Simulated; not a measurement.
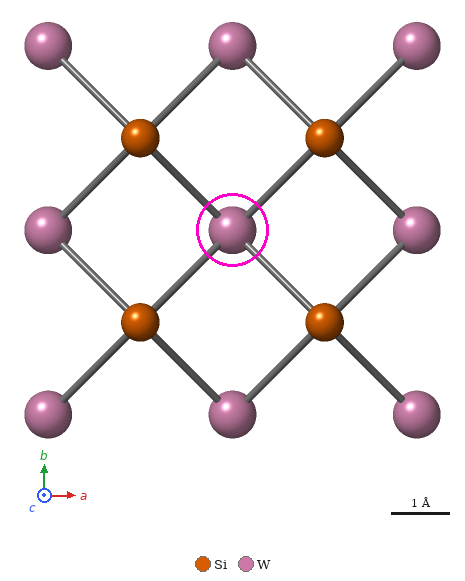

Perfect Si2W. Style: ball-and-stick. Shown: the atoms within 4.6 Å of one point, in a slice 4.2 Å thick across the line of sight, along the c axis.

These are results of DFT PBE, scalar-relativistic, plane waves, PAW, not measurements. Set-up: plane-wave cutoff 420 eV; k-point mesh 5 × 5 × 5; occupations gaussian; smearing width 0.1 eV; no spin polarisation. The cell is small and the k-mesh coarse, so the numbers are rough. The axes drawn are those of the host's conventional cell.

A tungsten atom is replaced by rhenium at the ringed place, in charge state 0. The supercell has 15 sites, and the atoms are relaxed at the host's cell.

### How do the neighbours respond?

In the host the W atom has 10 Si at 2.63 Å; the Re atom ends with 10 Si at 2.63 Å. At a tolerance of 0.02 Å the relaxed supercell has space group I4/m.

The relaxed defect, seen from the same direction:

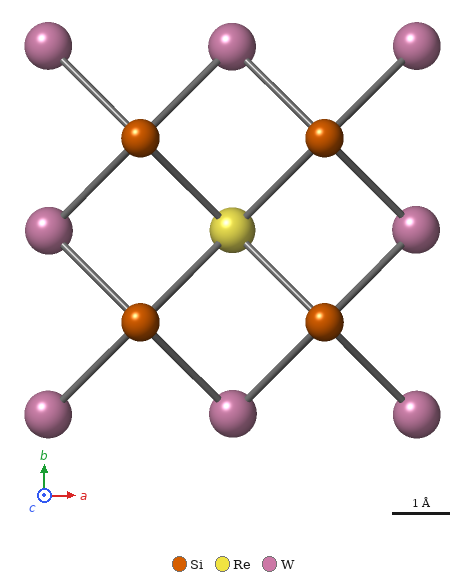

Wall-clock times with 15 atoms in the input, where recorded: PBE single point, 2.4 s; PBE relaxation, 15 s. They ran on 4 threads of virtual AMD Turin (Zen 5). Each time covers all that its run computed. The machines were shared, and the program was a development build.
